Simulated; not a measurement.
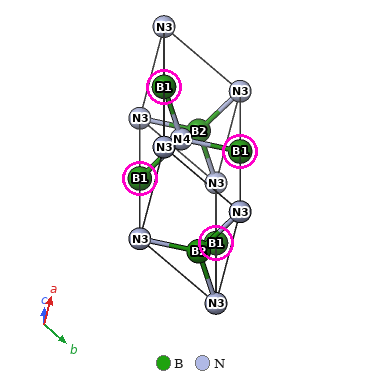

Four computed energy maps of cells of BN. The picture above is the structure of the first map.

Map 1

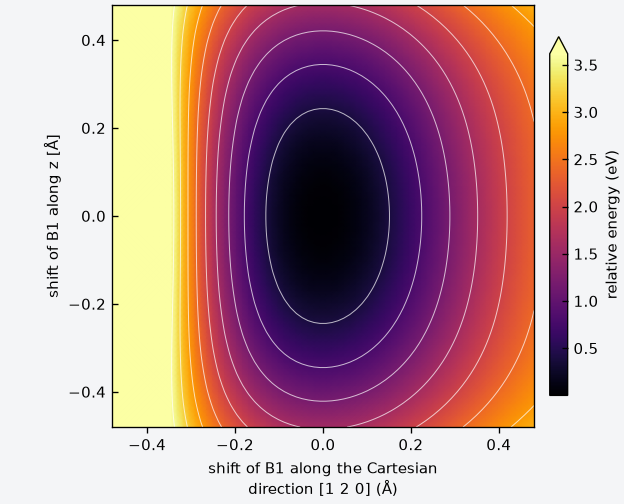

BN (P-6m2, No. 187; 4 atoms in the cell). One atom moved over a plane, all else fixed (x along [1 0 0], y along [1 2 0], z along [0 0 1] of the conventional cell). First axis: shift of B1 along the Cartesian direction [1 2 0]. Second axis: shift of B1 along z. Nothing is relaxed (all other atoms fixed). The grid has 11 × 11 points; 66 points were computed and 55 follow by symmetry. Points are written as (first, second). Energies are in eV per cell, from the lowest grid point. The band gap closes in part of the range. Theory: DFT PBE+D3(BJ), scalar-relativistic, plane waves, PAW. Settings: cutoff 420 eV, k-mesh 12×12×4 in the order of the run's cell vectors, gaussian smearing 0.05 eV, no spin polarisation.

The picture shows a smooth colour map with a few white contour lines, one colour for all values above the top of the scale. Between grid points the surface is interpolated.

Map 2

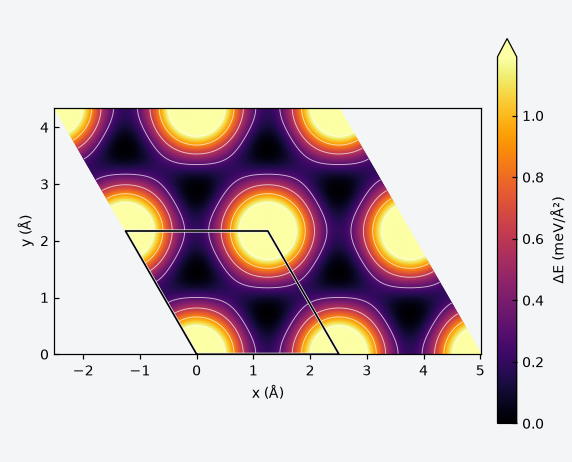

A bilayer of two BN sheets (4 atoms in the cell). The upper layer of a bilayer is slid over the lower one; relaxed at each slide: nothing; the origin of the map has B3 above B1; the distance between the facing planes is held at 3.73 Å. Places are given modulo a cell vector. The map is drawn in real space over the plane of the slide. Grid: 6 × 6 points; 7 points were computed and 29 follow by symmetry. Energies are in meV/Å², from the lowest grid point. At a held distance the lowest stacking need not be the one that binds best once the distance relaxes. Computed with DFT PBE+D3(BJ), scalar-relativistic, plane waves, PAW. Settings: cutoff 420 eV, k-mesh 12×12×1, gaussian smearing 0.05 eV, no spin polarisation.

The picture shows a smooth colour map with a few white contour lines, the outline of one cell of the 2 × 2 shown, one colour for all values above the top of the scale. Between grid points the surface is interpolated.

Map 3

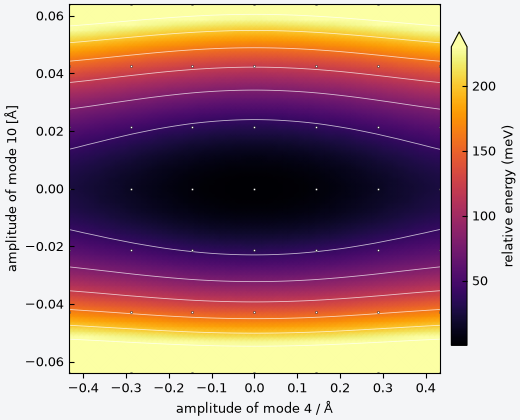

BN (P-6m2, No. 187; 4 atoms in the cell). The energy is mapped over two normal modes frozen in (zone-centre modes of the 4-atom cell of this scan). The first coordinate is: amplitude of mode 4 (47 cm⁻¹), largest displacement; the second: amplitude of mode 10 (1355 cm⁻¹), largest displacement. Nothing is relaxed (the cell and all other modes fixed). The grid has 7 × 7 points; 28 points were computed and 21 follow by symmetry. Points are written as (first, second). Energies are in meV per cell, from the lowest grid point. These are results of DFT PBE+D3(BJ), scalar-relativistic, plane waves, PAW, not measurements. Settings: cutoff 520 eV, k-mesh 12×12×4 in the order of the run's cell vectors, methfessel-paxton smearing 0.05 eV, no spin polarisation.

Drawn: a smooth colour map with a few white contour lines, dots at the grid points, one colour for all values above the top of the scale. Between grid points the surface is interpolated.

Map 4

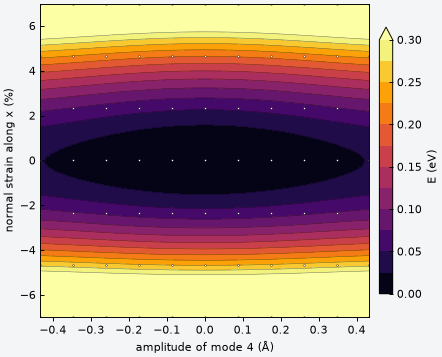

BN (P-6m2, No. 187; 4 atoms in the cell). 
- The energy is mapped over a normal mode and a strain (zone-centre modes of the 4-atom cell of this scan) (x along [1 0 0], y along [1 2 0], z along [0 0 1] of the conventional cell).
- First axis: amplitude of mode 4 (47 cm⁻¹), largest displacement in the unstrained cell. Second axis: normal strain along x.
- Nothing is relaxed (the pattern is fixed in fractional coordinates).
- The grid has 11 × 7 points; 42 points were computed and 35 follow by symmetry.
- Points are written as (first, second).
- Energies are in eV per cell, from the lowest grid point.
- The calculation used an electronic-structure code, DFT PBE+D3(BJ), scalar-relativistic, plane waves, PAW. Settings: cutoff 520 eV, k-mesh 12×12×4 in the order of the run's cell vectors, methfessel-paxton smearing 0.05 eV, no spin polarisation.

Drawn: filled contours, dots at the grid points, one colour for all values above the top of the scale. Between grid points the surface is interpolated.

### Summarise the maps one by one.

Map 1: The lowest grid point is at (0.000 Å, 0.000 Å). It is the only kind of minimum in the scanned range. The highest grid point, (−0.480 Å, 0.000 Å), lies 9.48 eV above the lowest. Fitted over the points near the minimum, the curvatures are about 13 and 41 eV/Å² along the soft and the stiff direction.
Map 2: The lowest grid point is at (2/6, 4/6) of the cell vectors; the map holds 2 wells of about this depth. The highest grid point, (0/6, 0/6) of the cell vectors, lies 1.73 meV/Å² above the lowest. On the interpolated surface the easiest way out of the lowest well to a well of about the same depth near (4/6, 2/6) of the cell vectors passes a barrier of about 0.19 meV/Å². Facing atoms of the upper layer at the lowest point: B above a hollow, N above B; at the highest: B above B, N above N.
Map 3: The lowest grid point is at (0.000 Å, 0.000 Å). No other kind of well shows on this grid. The highest grid point, (−0.434 Å, −0.064 Å), lies 353 meV above the lowest. The gap on the k-mesh is 4.4 eV at the lowest point and runs from 3.1 to 4.4 eV over the map.
Map 4: The lowest grid point is at (0.000 Å, 0.00 %). The highest grid point, (−0.434 Å, −7.00 %), lies 0.608 eV above the lowest. The gap on the k-mesh is 4.4 eV at the lowest point and runs from 3.1 to 4.4 eV over the map.

### Maps 1, 3, 4 start from a relaxed reference structure. Do they show a way to lower its energy?

No. In each of them the reference is the lowest point, within the accuracy of the grid, so it is stable against the distortions scanned (other distortions weren't tried).

Cost: 4 timed runs behind this (inputs of 4 atoms) needed 78 s to 7.2 min of wall time each, on 1 to 2 threads of Arm Neoverse V1. Launch command of the longest: `dft run input.yaml --threads 1 --pin off --max-ram 2048MiB --backend cpu --events-out ev --progress --plain --runs-dir out`. The hosts were shared with other jobs. The program was a development build.
